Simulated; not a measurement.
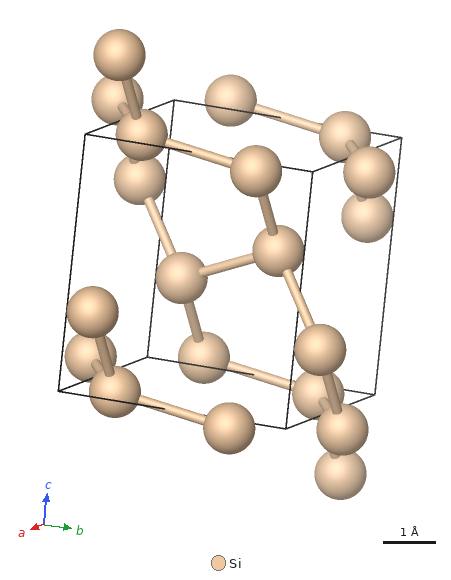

The figure gives a ball-and-stick picture of the atoms, viewed slightly off an axis. The outline marks the simulation cell. Neighbours across the faces are drawn wherever a bond reaches them.

The input file of the run:
```yaml
crystal:
  lattice:
    - [-3.63703842, 3.01385016, 1.92238566]
    - [3.63703842, -3.01385016, 1.92238566]
    - [3.63703842, 3.01385016, -1.92238566]
  atoms:
    - { symbol: Si, position: [0.17880106, 0.17880106, 0.35760212] }
    - { symbol: Si, position: [0.82119894, 0.82119894, 0.64239788] }
    - { symbol: Si, position: [0.17880106, 0.82119894, 0.0] }
    - { symbol: Si, position: [0.82119894, 0.17880106, 0.0] }
basis:
  ecutwfc: 500
kpoints:
  mp_grid: { grid: [10, 10, 10] }
hamiltonian:
  xc: r2scan
scf:
  occupations: { method: gaussian, width: 0.03 }
output:
  forces: true
  stress: true
  eigenvalues: true
```
Run as:
```sh
dft run input.yaml --threads 1 --pin off --max-ram 2560MiB --backend cpu --events-out ev --progress --plain --runs-dir out
```

The numbers come from an electronic-structure code, DFT r2SCAN, scalar-relativistic, plane waves, PAW, using an energy cutoff of 500 eV, a 10×10×10 k-point mesh, Gaussian smearing of 0.03 eV, no spin polarisation.

What does the calculation say: metal or gapped?

No gap: in this calculation bands cross the Fermi level.

What pressure does the cell stand under at this volume?

The computed pressure is 4.5 GPa (compressed: it would expand). The stress isn't hydrostatic: its largest component is 26.7 GPa in size.

The initial geometry was a structure listed in the Materials Project. The cell was then strained or its atoms displaced on purpose. It went into a calculation with the program.

At this level of theory the cell isn't at rest (compressed, at 4 GPa and force components up to 2.5 eV/Å), so its distances can differ from those at equilibrium, the more so the softer the solid.

Run time: the r2SCAN single point behind this (4 atoms in its input) needed 15 s (wall time) on one thread of Intel Xeon Platinum 8488C (Sapphire Rapids), with a peak memory of 0.82 GiB. The host was shared with other jobs. The program was a development build.
